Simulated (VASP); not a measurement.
**Th: 6 runs along one coordinate**

System: Th (1 atom in the cell).
Method: Kohn-Sham DFT of a periodic cell, PBE, VASP PAW PBE potentials, recommended, no spin polarisation (VASP 6.6.1).

The 6 runs differ only in the geometry, by an even scaling of the cell at fixed fractional positions. The structure derives from an entry of the Crystallography Open Database.

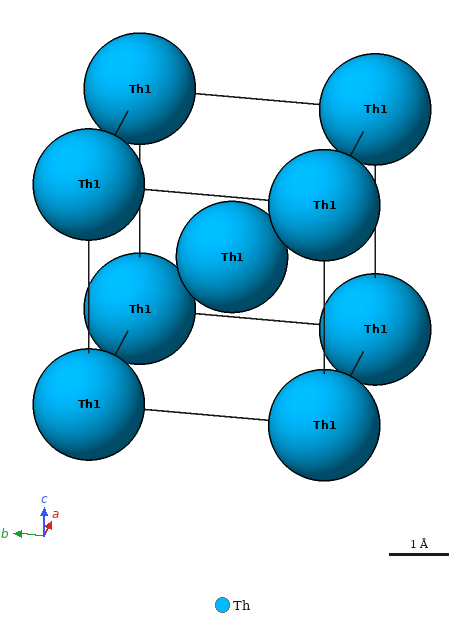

Figure 1. The structure of run 4 (spheres-only view of the cell 2 times as large as that of the calculation, set on its symmetry axes, seen at an oblique angle; atoms are numbered from 1 in the order of the input).

## INCAR of run 4
```
SYSTEM = Th
PREC     = Accurate       ! precision mode
ENCUT    = 520            ! plane-wave cutoff, eV
EDIFF    = 1E-7           ! SCF threshold, eV
ISMEAR   = -1             ! smearing method
SIGMA    = 0.05           ! smearing width, eV
LREAL    = .False.        ! projectors in reciprocal space
LASPH    = .True.         ! aspherical terms in the spheres
NELM     = 80             ! most SCF steps
ALGO     = Normal         ! electronic algorithm
ISIF     = 2              ! what is computed and relaxed
LWAVE    = .False.        ! write WAVECAR
LCHARG   = .False.        ! write CHGCAR
GGA      = PE             ! functional
NBANDS   = 12             ! bands
```

## KPOINTS of run 4
```
regular mesh
0
Gamma
  9 9 9
  0 0 0
```

## POSCAR of run 4
```
Th
1.0
   -2.0686096681      2.0686096681      2.0686096681
    2.0686096681     -2.0686096681      2.0686096681
    2.0686096681      2.0686096681     -2.0686096681
Th
1
Direct
    0.0000000000      0.0000000000      0.0000000000
```

Command:
```bash
cat potpaw_PBE.64/Th/POTCAR > POTCAR
mpirun -np 1 vasp_std > vasp.out
```

Lattice vectors (Å) and fractional positions of run 4:
```
  -2.068610    2.068610    2.068610
   2.068610   -2.068610    2.068610
   2.068610    2.068610   -2.068610
Th  0.000000  0.000000  0.000000
```

Run 2 has the same physical settings and fractional positions; its lattice vectors (Å) are:
```
  -2.041208    2.041208    2.041208
   2.041208   -2.041208    2.041208
   2.041208    2.041208   -2.041208
```

## Results, with one run withheld

```csv
run,volume per atom (Å³),"free energy per atom, from the lowest run given (meV)",pressure (GPa)
1,33.325,0.00,−1.41
2,34.019,?,?
3,34.713,20.38,−3.27
4,35.408,36.29,−4.09
5,36.102,55.64,−4.86
6,36.796,78.19,−5.56
```

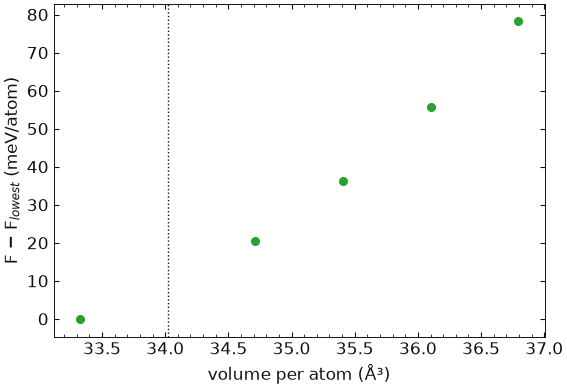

Figure 2. Free energy per atom of the runs given; the dotted line marks run 2.

Fit the runs given and predict run 2.

A cubic polynomial in V^(−2/3) (the Birch–Murnaghan form), fitted to the 5 runs given, misses them by under 0.01 meV per atom. With x = V^(−2/3) − 0.09304 Å⁻², it reads F = 32.04 − 13754 x + 1.3611e+06 x² − 1.0748e+07 x³ (meV per atom). At run 2 it gives 8.20 meV per atom, and the run itself gives 8.18. The slope of the fit gives a pressure −dF/dV of −2.36 GPa there, and the run prints −2.38 GPa. The fit has no minimum inside this range.

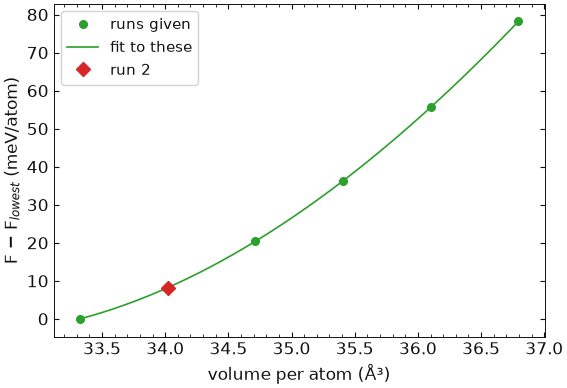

Figure 3. The fit and the withheld run.

## OSZICAR and lines of OUTCAR (run 2)
```
N       E                     dE             d eps       ncg     rms          rms(c)
DAV:   1     0.969374648281E+02    0.96937E+02   -0.55299E+03   840   0.965E+02
DAV:   2    -0.109826206060E+01   -0.98036E+02   -0.95147E+02  1016   0.201E+02
DAV:   3    -0.804288984638E+01   -0.69446E+01   -0.66322E+01  1184   0.626E+01
DAV:   4    -0.830612349708E+01   -0.26323E+00   -0.26254E+00  1336   0.121E+01
DAV:   5    -0.831653760478E+01   -0.10414E-01   -0.10409E-01  1176   0.180E+00    0.201E+01
DAV:   6    -0.746527505825E+01    0.85126E+00   -0.14031E+00  1212   0.706E+00    0.135E+01
DAV:   7    -0.730676803106E+01    0.15851E+00   -0.15891E+00  1292   0.743E+00    0.393E+00
DAV:   8    -0.729869319689E+01    0.80748E-02   -0.37153E-01  1088   0.408E+00    0.786E-01
DAV:   9    -0.728337882777E+01    0.15314E-01   -0.87574E-02  1112   0.200E+00    0.131E-01
DAV:  10    -0.728329897864E+01    0.79849E-04   -0.17945E-03  1204   0.341E-01    0.399E-02
DAV:  11    -0.728330731168E+01   -0.83330E-05   -0.81071E-05  1268   0.681E-02    0.262E-02
DAV:  12    -0.728330659329E+01    0.71840E-06   -0.18003E-06  1252   0.910E-03    0.511E-03
DAV:  13    -0.728330663651E+01   -0.43220E-07   -0.22589E-07  1256   0.364E-03
   1 F= -.72833066E+01 E0= -.72731200E+01  d E =-.203732E-01
[... from OUTCAR:]
  free energy    TOTEN  =        -7.28330664 eV
  energy without entropy =       -7.26293346  energy(sigma->0) =       -7.27312005
 E-fermi :   7.1450     XC(G=0): -10.6419     alpha+bet :-14.2216
  free  energy   TOTEN  =        -7.2833066365 eV
  energy  without entropy=       -7.2629334588  energy(sigma->0) =       -7.27312005
```

Notes: Spin–orbit coupling is left out, which matters for Th.

Wall-clock times: PBE equation of state (5 runs), 15 to 22 s each; PBE single point, 19 s. They ran on one MPI rank of Intel Xeon Platinum 8488C (Sapphire Rapids). This isn't a like-for-like benchmark. The hosts were shared, so the times are rough.
